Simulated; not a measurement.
# Calculations on NbRu

**1. Relaxation**

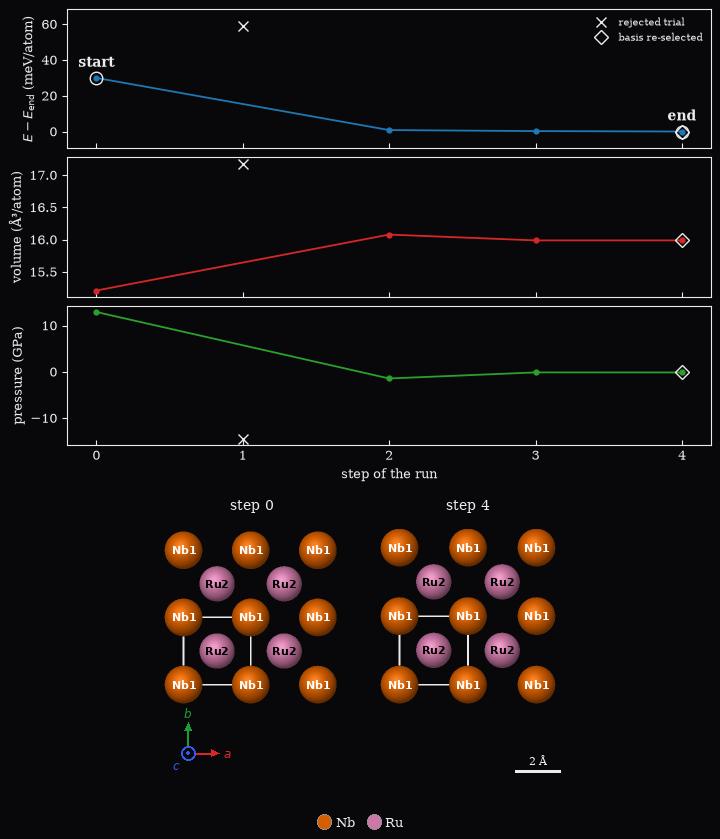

First and last geometry of a relaxation of a crystal of NbRu (set up in P4/mmm) (coarse preliminary run), with the history of the run. A spheres-only model of the cell of the calculation, repeated 2 × 2 × 1 with one cell outlined, seen along the c axis.

All numbers below come from DFT PBE, scalar-relativistic, plane waves, PAW. Set-up: plane-wave cutoff 420 eV; k-point mesh 6 × 6 × 6; occupations gaussian; smearing width 0.1 eV; no spin polarisation; cell and atoms relaxed; force threshold 0.05 eV/Å; at most 80 steps.

Q: Did the run converge, and what did it change?

A: It converged. The atoms keep their places relative to the cell (all moves are under 0.005 Å). The volume changes by +5.1 %, with a = b 3.000 → 3.059 Å (+2.0 %), c 3.380 → 3.417 Å (+1.1 %). Near-neighbour distances that change, for instance: Nb1–Nb1 3.000 → 3.059 Å, Ru2–Ru2 3.000 → 3.059 Å, Nb1–Ru2 2.712 → 2.756 Å. The space group stays P4/mmm (No. 123). The energy falls by 29.9 meV per atom in 2 accepted moves (4 points after the start). All forces vanish by symmetry, so only the cell relaxes. The pressure goes from 12.92 to −0.15 GPa. The line search rejected the trial step at point 1 of the run, counted from 0. At 1 point the geometry stayed and the basis and grid were re-selected for the new cell (energy shift of 0.2 meV per atom at most each time).

**2. Relaxation**

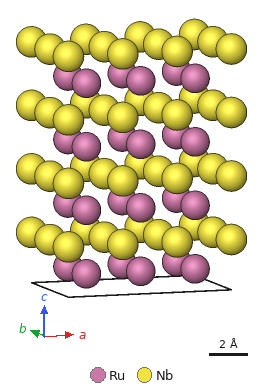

This is the input geometry for a relaxation of a slab of composition NbRu (cut from the P4/mmm phase). A spheres-only model of the 3 × 2 repeat of the cell, outlined in the plane, without the vacuum, seen slightly off an axis.

Case: (0 0 1) slab, atoms relaxed. The slab is the (0 0 1) face of NbRu.

Theory: DFT PBE, scalar-relativistic, plane waves, PAW.

The input:
```yaml
crystal:
  lattice:
    - [3.0591201447, 0.0, 0.0]
    - [0.0, 3.0591201447, 0.0]
    - [0.0, 0.0, 26.9584448442]
  atoms:
    - { symbol: Ru, position: [0.5, 0.5, 0.278205959] }
    - { symbol: Nb, position: [0.0, 0.0, 0.341575685] }
    - { symbol: Ru, position: [0.5, 0.5, 0.404945411] }
    - { symbol: Nb, position: [0.0, 0.0, 0.468315137] }
    - { symbol: Ru, position: [0.5, 0.5, 0.531684863] }
    - { symbol: Nb, position: [0.0, 0.0, 0.595054589] }
    - { symbol: Ru, position: [0.5, 0.5, 0.658424315] }
    - { symbol: Nb, position: [0.0, 0.0, 0.721794041] }
basis:
  ecutwfc: 420
kpoints:
  mp_grid: { grid: [11, 11, 1] }
hamiltonian:
  xc: pbe
scf:
  occupations: { method: gaussian, width: 0.1 }
output:
  forces: true
  eigenvalues: true
relax:
  adjacent_minimum: "off"
  f_tol: 0.02
  max_steps: 60
efield:
  axis: 3
  dipole_correction: true
```

Question: Where does the relaxation end?

Answer: The largest move relative to the layer's centre is that of Ru1, 0.26 Å along the normal (+c). By element the largest moves are Ru 0.26 Å, Nb 0.12 Å. The cell stays as it was. Some distances before and after: Ru1–Ru3 3.417 → 3.084 Å, Ru1–Nb2 2.756 → 2.574 Å, Nb4–Ru5 2.756 → 2.859 Å, Ru5–Nb6 2.756 → 2.670 Å. Over 5 geometry steps the energy falls by 0.453 eV per cell of the calculation. Largest force component: 2 eV/Å at the start, 0.0039 eV/Å at the end.

Step by step:

| step | E − E(0), meV/atom | largest force component, eV/Å |
| --- | --- | --- |
| 0 | 0.00 | 2.0437 |
| 1 | -48.63 | 0.7777 |
| 2 | -50.87 | 0.3643 |
| 3 | -55.33 | 0.4128 |
| 4 | -56.58 | 0.0719 |
| 5 | -56.64 | 0.0039 |

After the run, drawn alike:

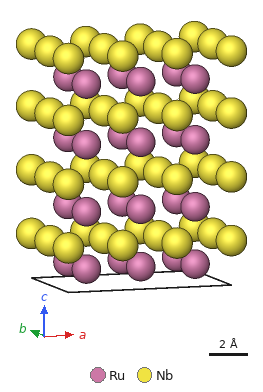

**3. A change**

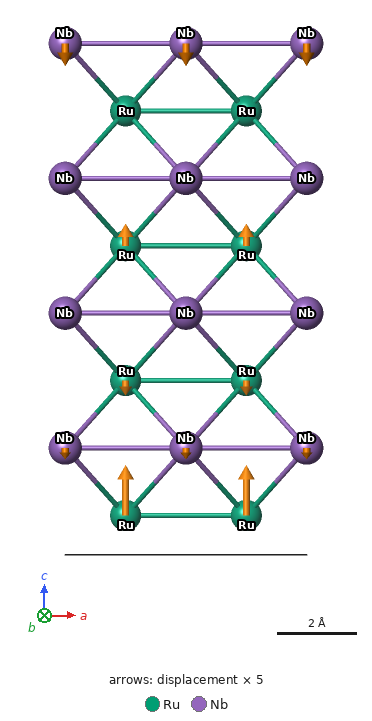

A (0 0 1) slab of NbRu as cut from the relaxed bulk. The orange arrows show how the atoms are displaced, magnified 5 times. A ball-and-stick model of the 2 × 2 repeat of the cell, outlined in the plane, without the vacuum, seen along the b axis.

All numbers below come from an electronic-structure code, DFT PBE, scalar-relativistic, plane waves, PAW. Set-up: plane-wave cutoff 420 eV; occupations gaussian; smearing width 0.1 eV; no spin polarisation. The k-mesh is chosen for each cell (11×11×10, 11×11×1).

What was done to the structure, and with what result?

The atoms of the slab are relaxed at the bulk's in-plane cell. The surface energy (mean of the two faces) falls from 2.89 to 2.50 J/m². The top spacing, between the Nb and Ru planes, goes from 1.71 to 1.63 Å (−4.4 %), the bottom one (Ru to Nb) from 1.71 to 1.39 Å (−18.4 %). The cell stays as it was. The largest move relative to the layer's centre is that of a Ru atom, 0.26 Å along the normal (+c). Largest moves by element: Ru 0.26 Å, Nb 0.12 Å. Near-neighbour distances before and after: Ru–Ru 3.417 → 3.084 Å, Nb–Ru 2.756 → 2.574 to 2.859 Å.

Wall time of the runs, where recorded: PBE cell relaxation (2 atoms), 2.4 s; PBE single point (2 runs, 2 to 8 atoms), 1.1 to 28 s each; PBE relaxation (8 atoms), 2.9 min. They ran on one thread of AMD EPYC 9R45 (Zen 5), where recorded. Each time covers all that its run computed. Some hosts were shared with other jobs. The program was a development build.
